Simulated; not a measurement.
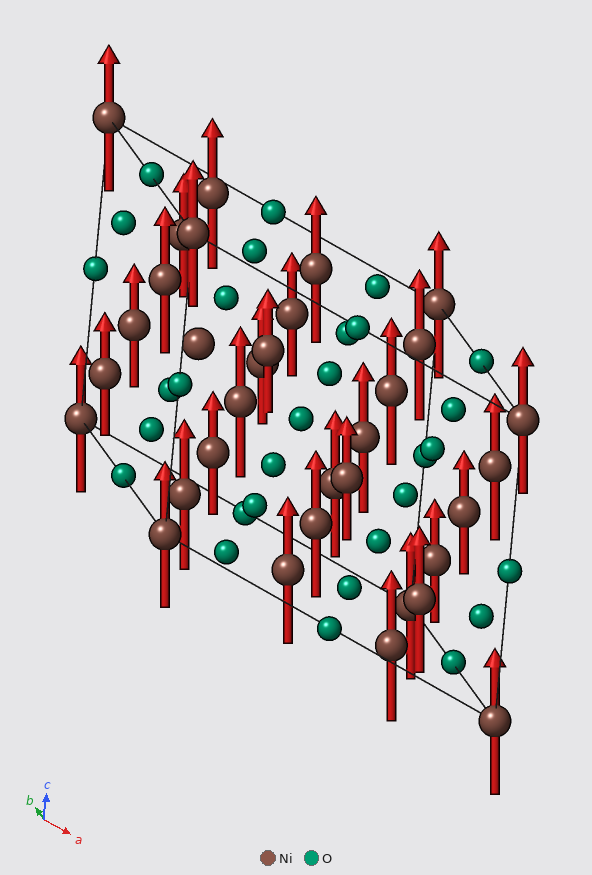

We look at a spheres-only model of the crystal slightly off an axis. The simulation cell is outlined; an atom on or near a face, edge or corner is repeated at each equivalent position. Arrows are the site magnetic moments above 0.25 μB (those induced on non-metal atoms are left out); longer means larger, and red and blue are up and down (without spin-orbit coupling the axis itself is arbitrary).

This is the state reached for Ni₁₇O₁₅. Method used: DFT PBE, scalar-relativistic, plane waves, PAW. It ran with a kinetic-energy cutoff of 420 eV, k-point mesh 5×5×5, Gaussian smearing of 0.1 eV, collinear spins.

Question: What is the magnetic arrangement?

Answer: Parallel main moments (within this cell). Site moments: 16 Ni +0.8 to +1.5 μB. The net spin moment of the whole cell is 23.7 μB, including what lies between the atoms and on sites without an arrow.

The initial geometry was a structure listed in the Materials Project, repeated into a supercell with a point defect put in. The atoms were relaxed in a fixed cell with DFT PBE, scalar-relativistic, plane waves, PAW.

The PBE relaxation behind this (32 atoms in its input) took 2.3 min (wall time) on 4 threads of Intel Xeon 6975P-C (Granite Rapids), with a peak memory of 2.5 GiB. Command: `dft run input.yaml --threads 4 --pin off --max-ram 10240MiB --backend cpu --events-out ev --progress --plain --runs-dir out`. The host was shared with other jobs. The program was a development build.
